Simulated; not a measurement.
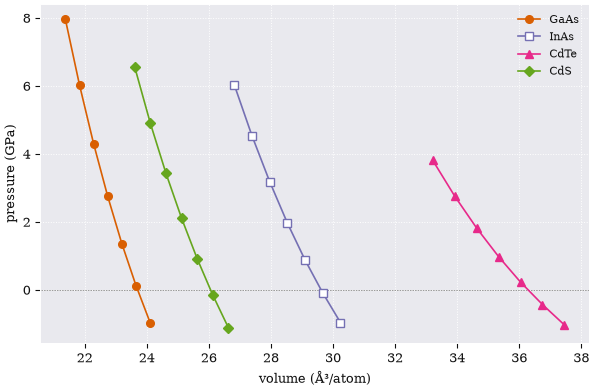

**Figure.** Pressure against volume, with one curve for each compound, for CdS, CdTe, GaAs and InAs (all in space group P6_3mc (No. 186)).

Settings that differ: GaAs: k mesh 8×8×4; InAs: k mesh 7×7×4; CdTe: k mesh 7×7×4; CdS: k mesh 7×7×4.

The fitted equilibrium volumes, smallest first, are GaAs 23.701, CdS 26.051, InAs 29.611, CdTe 36.279 Å³/atom. The fitted bulk moduli, smallest first, are CdTe 35.0, InAs 48.5, CdS 53.2, GaAs 60.0 GPa. For GaAs, the pressure falls from 7.96 GPa at volume 21.38 Å³/atom to −0.96 GPa at 24.11 Å³/atom, and changes sign near 23.71 Å³/atom. For InAs, the pressure falls from 6.04 GPa at volume 26.82 Å³/atom to −0.96 GPa at 30.24 Å³/atom, and changes sign near 29.62 Å³/atom. For CdTe, the pressure falls from 3.81 GPa at volume 33.21 Å³/atom to −1.03 GPa at 37.45 Å³/atom, and changes sign near 36.29 Å³/atom.

Calculation: all-electron LAPW DFT, no spin polarisation; energies at scaled volumes of the given cell, shape and fractions fixed, counted from the fit's minimum, third-order Birch-Murnaghan fit. Level: PBE.

occupations Fermi–Dirac; smearing width 0.05 eV; potentials all electron LAPW, scalar relativistic.

Keep in mind: the atomic fractions, and in a volume scan the shape, are frozen while scaling, which makes layered, chain and framework solids too stiff.

Time and hardware: 4 timed runs behind this (PBE equation of state; inputs of 4 atoms) took 2.8 to 11 min of wall time each, on 2 threads of Intel Xeon at 2.5 GHz (Skylake/Cascade Lake) or Intel Xeon at 2.7 GHz. The hosts were shared with other jobs. The program was a development build.
